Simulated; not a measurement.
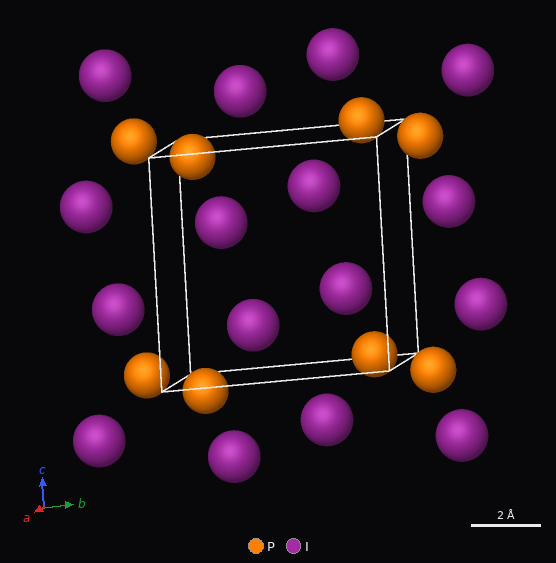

The figure gives a spheres-only picture of the atoms, viewed slightly off an axis. Atoms at the boundary of the conventional unit cell (the box) are drawn once for each face, edge or corner they touch. Finite groups of bonded atoms are drawn whole.

PI2, space group P-1 (No. 2), a = 4.401 Å, b = 7.061 Å, c = 7.363 Å, α = 80.81°, β = 74.32°, γ = 81.99°. Its origin is a structure listed in the Materials Project. The cell was then strained or its atoms displaced on purpose. It went into a calculation with the program.

This one geometry was computed with an electronic-structure code (DFT, plane waves, PAW) at three levels of theory: PBE, r2SCAN and HSE06.

How does the band gap change with the level of theory?

Answer. PBE: a gap of 1.54 eV, indirect, though the smallest direct gap is only 9 meV larger; r2SCAN: a gap of 1.78 eV, indirect, though the smallest direct gap is only 4 meV larger; HSE06: a gap of 2.40 eV, indirect, though the smallest direct gap is only 3 meV larger.

Collect the results in a table.

Answer.
| level | cutoff (eV) | k-mesh of the run's cell | gap (eV) | pressure (GPa) |
| --- | --- | --- | --- | --- |
| PBE | 420 | 6×4×4 | 1.54 | 1.5 |
| r2SCAN | 500 | 6×4×4 | 1.78 | 0.8 |
| HSE06 | 420 | 4×2×2 | 2.40 | 0.6 |

Gaps are taken on the k-mesh, the band path or extra points of each run.

Wall-clock times with 6 atoms in the input: PBE single point, 7.2 s; r2SCAN single point, 18 s; HSE06 single point, 81 s. They ran on 4 threads of Arm Neoverse V2. Launch command: `dft run input.yaml --threads 4 --pin off --max-ram 4608MiB --backend cpu --events-out ev --progress --plain --runs-dir out`. This isn't a like-for-like benchmark. The hosts were shared with other jobs. The program was a development build.
